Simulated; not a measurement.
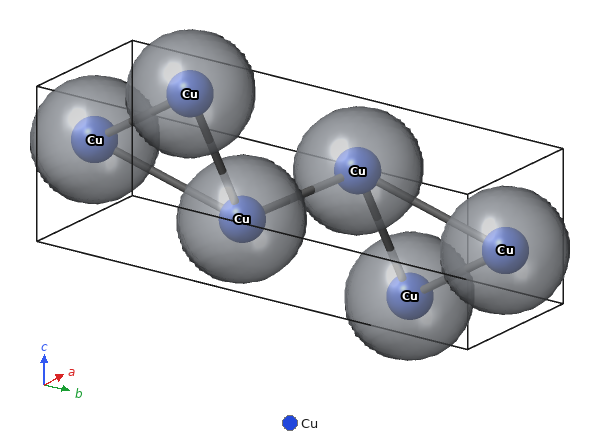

Cu. Isosurface of the valence pseudo-density at 0.5 e/Å³ (grey), seen at an oblique angle. Sticks mark near contacts.

Space group Cmcm; a cell that goes back to a database of computed crystals (as listed there, or changed since), not necessarily the ambient phase; computed pressure about 14 GPa in this cell.

Theory: Kohn-Sham DFT of a periodic cell, PBE, built-in PAW.

Core electrons are frozen (PAW), and the valence fields are smoothed inside the atomic spheres.

```
CELL_PARAMETERS angstrom
2.40399 0.00000 0.00000
0.00000 7.84527 0.00000
0.00000 0.00000 2.44204
ATOMIC_POSITIONS crystal
Cu 0.00000 0.13387 0.75000
Cu 0.50000 0.63387 0.75000
Cu 0.00000 0.86613 0.25000
Cu 0.50000 0.36613 0.25000
```

Question: What does this surface tell about the bonding?

Answer: At this value the density breaks into separate islands; it holds about 90 % of the electrons treated as valence (semicore included). It bridges none of the near contacts. It is pinched off along the shortest Cu–Cu (2.40 Å) and Cu–Cu (2.50 Å) contacts. On the grid the lowest density along these lines, outside the cores, is 0.33 e/Å³ (Cu–Cu, 2.40 Å) and 0.3 e/Å³ (Cu–Cu, 2.50 Å).

The PBE single point behind this (2 atoms in its input) needed 4.5 s (wall time) on 2 threads of Arm Neoverse V1, with a peak memory of 0.37 GiB. The command was `dft run input.yaml --threads 2 --pin off --max-ram 5120MiB --backend cpu --events-out ev --progress --plain --runs-dir out`. The host was shared with other jobs. The program was a development build.
